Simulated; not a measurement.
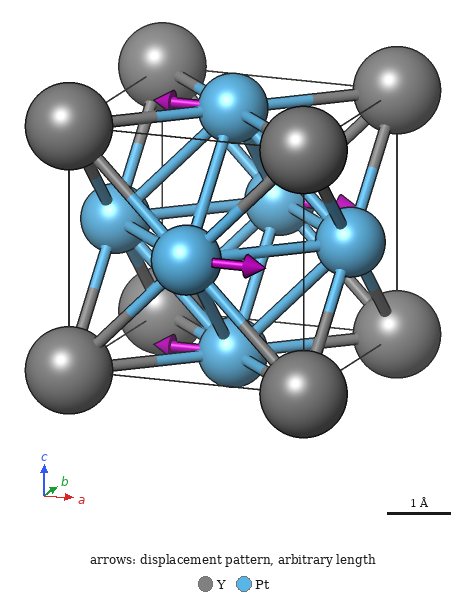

The lowest optical mode of solid YPt$_{3}$, space group Pm-3m (No. 221), at the zone centre. Displacements are drawn as purple arrows; their common scale and sign are arbitrary. The picture is a ball-and-stick view of the cell of the calculation, seen slightly off an axis.

Method: DFT PBEsol, scalar-relativistic, plane waves, PAW.

Input file:
```yaml
crystal:
  lattice:
    - [4.0642508651, 0.0, 0.0]
    - [0.0, 4.0642508651, 0.0]
    - [0.0, 0.0, 4.0642508651]
  atoms:
    - { symbol: "Y", position: [0.0, 0.0, 0.0] }
    - { symbol: Pt, position: [0.0, 0.5, 0.5] }
    - { symbol: Pt, position: [0.5, 0.0, 0.5] }
    - { symbol: Pt, position: [0.5, 0.5, 0.0] }
basis:
  ecutwfc: 420
kpoints:
  mp_grid: { grid: [10, 10, 10] }
hamiltonian:
  xc: pbesol
scf:
  occupations: { method: fermi_dirac, width: 0.15 }
output:
  eigenvalues: true
phonons:
  method: dfpt
  eigenvectors: true
```

Launched with:
```bash
dft run input.yaml --threads 1 --pin off --max-ram 3072MiB --backend cpu --events-out ev --progress --plain --runs-dir out
```

The frequencies depend somewhat on the k-mesh and the smearing.

### Is this crystal at a minimum with respect to the drawn distortion?

Yes: this softest mode has a real frequency, and so have all others here. That speaks for this wave vector alone: the rest of the zone isn't judged here. This is the T₂u mode (triply degenerate; one member of the set is drawn) at 15.3 meV, the lowest optical level, silent by symmetry (neither infrared- nor Raman-active). The Y atoms stay at rest; atoms of one kind move against one another, with no net shift of their sublattice.

A run of the PBEsol phonon calculation behind this took 3.2 min of wall time on one thread of Arm Neoverse V2, with a peak memory of 1.7 GiB. The host was shared, so the time is rough. The program was a development build.
